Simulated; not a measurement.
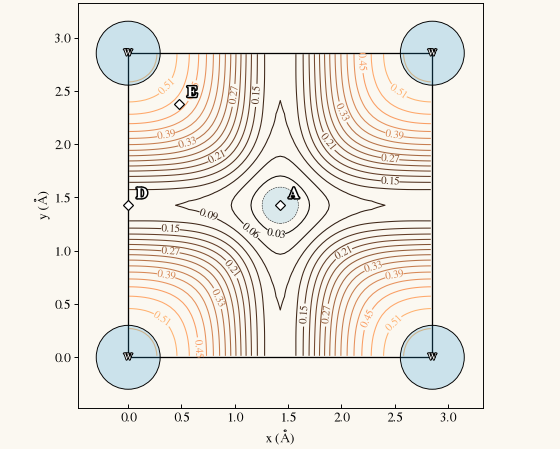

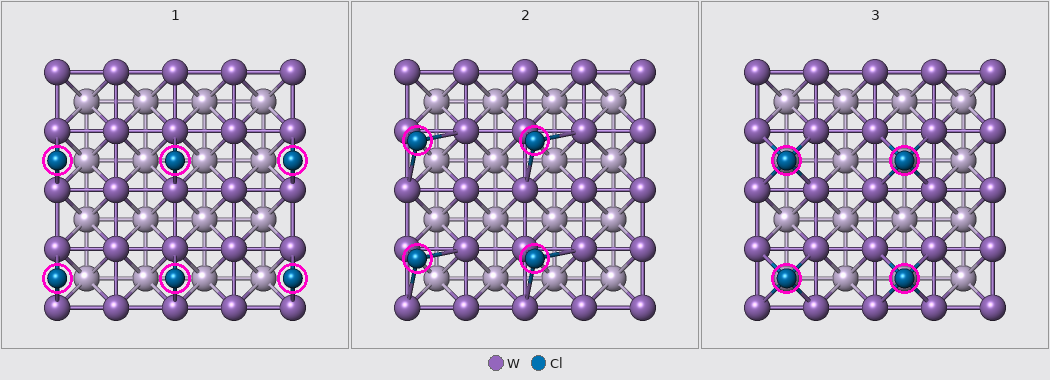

Cl on a W(100) slab cut from the Fm-3m phase, its upper half relaxed before the scan (12 atoms of substrate and one adsorbate in a 2 × 2 cell). 
- Cl is moved over the surface cell; relaxed at each place: the height of the adsorbate's atoms; substrate rigid; the origin of the map has the adsorbate above W9.
- Places are given modulo a cell vector. The map is drawn in real space over the plane of the surface.
- The grid has 6 × 6 points; 10 points were computed and 26 follow by symmetry.
- Places are given in fractions of the 1 × 1 surface cell.
- All energies are given in eV relative to the lowest grid point.
- Computed with DFT PBE, scalar-relativistic, plane waves, PAW. Settings: cutoff 420 eV, k-mesh 5×5×1, gaussian smearing 0.1 eV, no spin polarisation.

In the figure: contour lines labelled in eV, labelled circles for the atoms of the top layer and small ones for the second layer, the outline of one cell of the plane, lettered points. Between grid points the surface is interpolated. The numbered pictures are the structures at these points, in random order. Rings mark the moved atoms.

> Which structure belongs to which point?

A is structure 3: a fourfold hollow over a second-layer W atom, (3/6, 3/6) of the cell vectors, 0.000 eV; D is structure 1: a bridge site between two W atoms, (0/6, 3/6) of the cell vectors, 0.091 eV; E is structure 2: (1/6, 5/6) of the cell vectors [nearest 1 W at 2.34 Å], 0.465 eV.

PAW datasets: the set soft_1.

Time and hardware: the run behind this (13 atoms in its input) took 6.8 min of wall time on 4 threads of Arm Neoverse V2. Command: `dft run input.yaml --threads 4 --pin off --max-ram 12288MiB --backend cpu --events-out ev --progress --plain --runs-dir out`. The host was shared, so the time is rough. The program was a development build.
